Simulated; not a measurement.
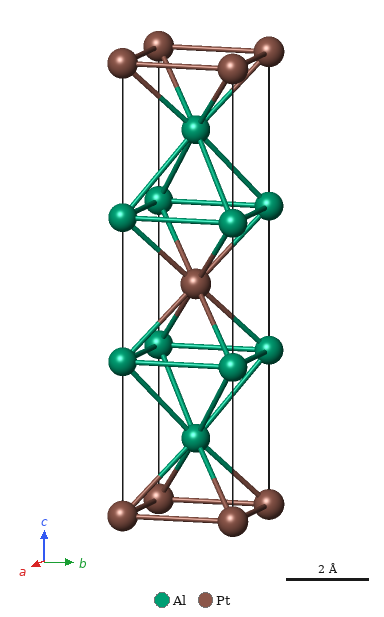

Structure drawing (ball-and-stick), viewed slightly off an axis. The frame is the conventional unit cell; atoms at its boundary are shown with their periodic copies. Cell: a = 2.854 Å, b = 2.854 Å, c = 11.274 Å, α = 90.00°, β = 90.00°, γ = 90.00°.

What can be read from this drawing?

- The compound is Al₂Pt.
- Its lattice is body-centred tetragonal, its space group I4/mmm (No. 139).
- The cell has 6 atoms, namely 4 Al, 2 Pt.
- Each Al atom is coordinated by eight Al and four Pt in a distorted cuboctahedral arrangement (about 2.9 Å to Al, 2.7 Å to Pt). Pt is linked to eight Al and four Pt in a cuboctahedral arrangement (about 2.7 Å to Al, 2.9 Å to Pt).
- The bonds build a three-dimensional framework.

The structure was taken from a structure based on an entry of the Crystallography Open Database. The final geometry of a relaxation with DFT PBE, scalar-relativistic, plane waves, PAW is shown.

Time and hardware: the PBE cell relaxation behind this (3 atoms in its input) took 14 s of wall time on 2 threads of Intel Xeon Platinum 8488C (Sapphire Rapids), with a peak memory of 0.48 GiB. The host was shared with other jobs. The program was a development build.
